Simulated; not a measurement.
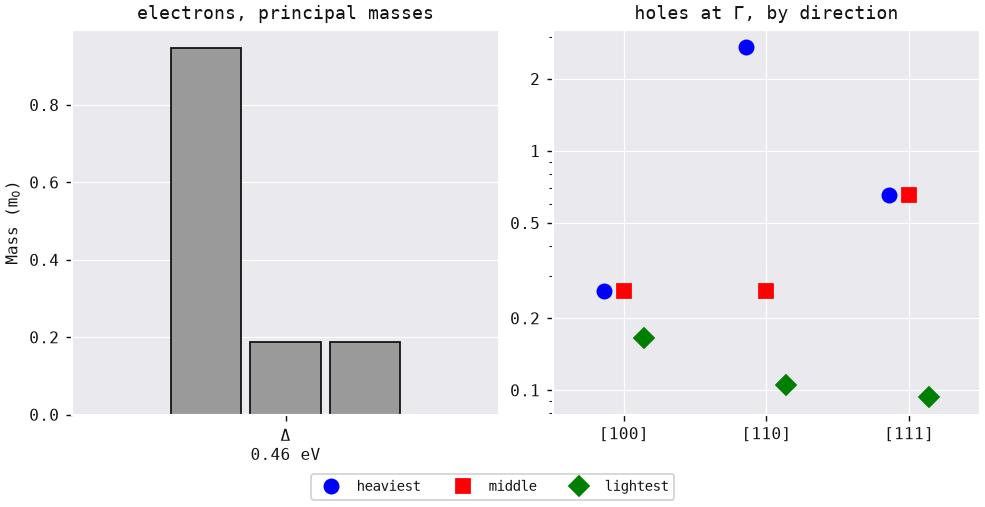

Effective masses at the band extrema of diamond-type Si, space group Fd-3m (No. 227), 2 atoms in the primitive cell, in a cell relaxed beforehand (cubic a = 5.433 Å), in units of the free-electron mass, from finite differences of the levels. Left, the three principal masses of each conduction valley, with its energy above the valence top; right, the masses of the bands that meet at the valence top. Δ is the valley on the line from Γ to X.

Level of theory: PBEsol, built-in PAW set, no spin polarisation, no spin-orbit coupling, 8×8×8 k mesh, 420 eV cutoff.

What are the masses of the lowest valley?

Answer. It lies at Δ, 0.46 eV above the valence top, with one mass of 0.947 and two of 0.189. Its 6 equivalent valleys give a density-of-states mass N^(2/3) (m1 m2 m3)^(1/3) = 1.07, and averaged over them a conductivity mass 3/(1/m1 + 1/m2 + 1/m3) = 0.257.

How do the hole masses depend on direction?

Answer. Along [100] 0.26, 0.26 and 0.165; along [110] 2.71, 0.26 and 0.105; along [111] 0.654, 0.654 and 0.0935.

The PAW data sets were made with another functional. LDA, GGA and most meta-GGA functionals understate gaps. Without spin-orbit coupling the bands that meet at the top aren't the heavy and light holes of experiment. An understated gap makes light masses too light.

Time and hardware: the run behind this (2 atoms in its input) took 1.3 s (wall time) on one thread of Arm Neoverse V2, with a peak memory of 0.22 GiB. Launch command: `dft run input.yaml --threads 1 --pin off --max-ram 3072MiB --backend cpu --events-out ev --progress --plain --runs-dir out`. The host was shared with other jobs. The program was a development build.
